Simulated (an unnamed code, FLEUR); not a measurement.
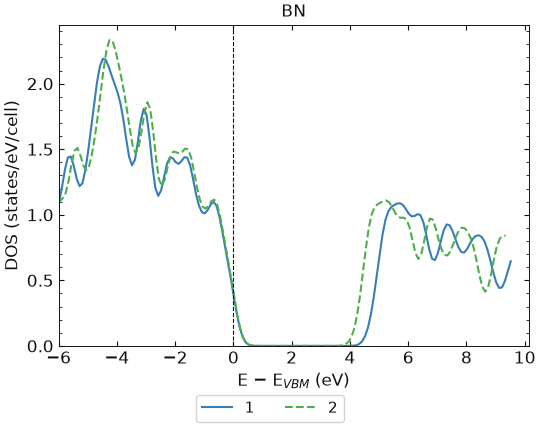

Total densities of states of layered hexagonal BN, space group P6_3/mmc, 4 atoms in the cell (a = 2.498 Å, c = 6.636 Å (hexagonal axes)), by two methods on the same cell. The DOS curves are built from the levels of the k mesh with Gaussians 0.55 eV wide, which also blur the band edges; ripples of that width can come from the mesh. Each is counted from its own valence-band top.

Q: Which curve is which? The methods: SCAN (FLEUR), PBE (unnamed code).

A: 1 is SCAN (FLEUR); 2 is PBE (unnamed code). SCAN (FLEUR) gives a gap of 4.68 eV and PBE (unnamed code) gives a gap of 4.25 eV.

Settings. SCAN (FLEUR): all-electron, no spin polarisation, no spin-orbit coupling, 12×12×4 k mesh, Fermi-Dirac smearing of 0.05 eV (FLEUR). PBE (unnamed code): unnamed-code PAW earlier set, no spin polarisation, no spin-orbit coupling, 12×12×4 k mesh, 900 eV cutoff, Fermi-Dirac smearing of 0.05 eV (unnamed code).

Gaps are the smallest over all k points computed. The two runs differ in program as well. LDA, GGA and most meta-GGA functionals understate gaps. SCAN (FLEUR): the meta-GGA is that of a development version, with a GGA for the radial functions and cores and without core tails.

Wall-clock with 4 atoms in the input: PBE band structure in the unnamed code, 7.5 s on 2 threads, on Arm Neoverse V1. The hosts were shared, and the unnamed code was a development build.
